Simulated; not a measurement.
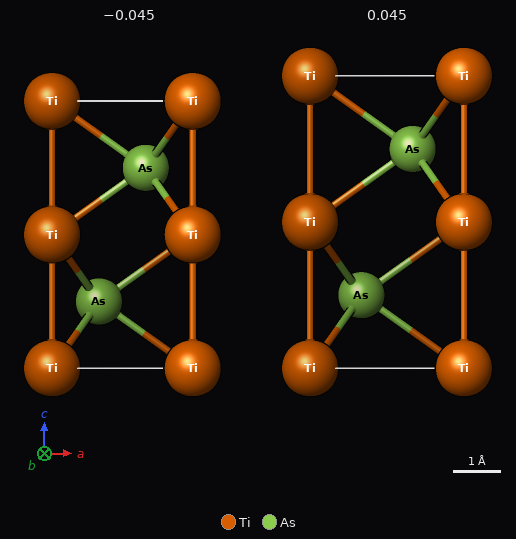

Crystalline TiAs (set up in P6_3/mmc), under equal strain along all axes (cell held, atoms fixed by symmetry), with energies (extrapolated to zero smearing) counted from the relaxed crystal, which is the row at zero. The picture shows the first and the last member. The picture is a ball-and-stick view of the cell of the calculation, seen along the b axis.

Computed with an electronic-structure code: DFT r2SCAN, scalar-relativistic, plane waves, PAW. Settings: plane-wave cutoff 500 eV; k-point mesh 18 × 18 × 10; occupations gaussian; smearing width 0.1 eV; no spin polarisation.

| strain | energy (meV/atom) | a (Å) | c (Å) |
| --- | --- | --- | --- |
| −0.045 | 147.58 | 3.505 | 5.768 |
| −0.03 | 62.50 | 3.560 | 5.859 |
| −0.015 | ? | ? | ? |
| 0.0 | 0.00 | 3.671 | 6.040 |
| 0.015 | 13.35 | 3.726 | 6.131 |
| 0.03 | 51.14 | 3.781 | 6.221 |
| 0.045 | 109.93 | 3.836 | 6.312 |

**Fill in the missing row.**

A parabola through three neighbouring rows (−0.045, −0.03, 0.0) gives, with Lagrange weights, (−0.3333)(147.58) + (1.0000)(62.50) + (0.3333)(0.00) = 13.31 meV/atom. The calculation gives 14.94 meV/atom (a = 3.616 Å, c = 5.950 Å). The estimate is 1.63 meV/atom too low. From the first member to the last: Ti–Ti 2.884 → 3.156 Å, As–Ti 2.485 → 2.719 Å.

The whole series:

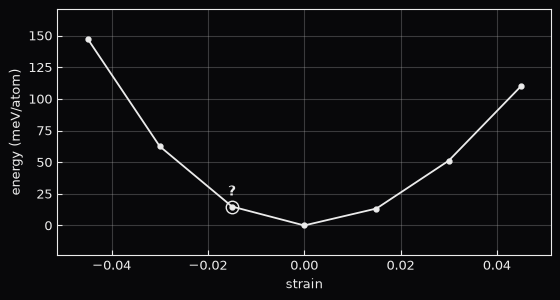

Run times: 7 of the runs behind this (r2SCAN single point; inputs of 4 atoms) took 42 to 53 s of wall time each (median 47 s), on one thread of Intel Xeon Platinum 8275CL (Skylake/Cascade Lake). Launch command: `dft run input.yaml --threads 1 --pin off --max-ram 2560MiB --backend cpu --events-out ev --progress --plain --runs-dir out`. The hosts were shared, and the program was a development build.
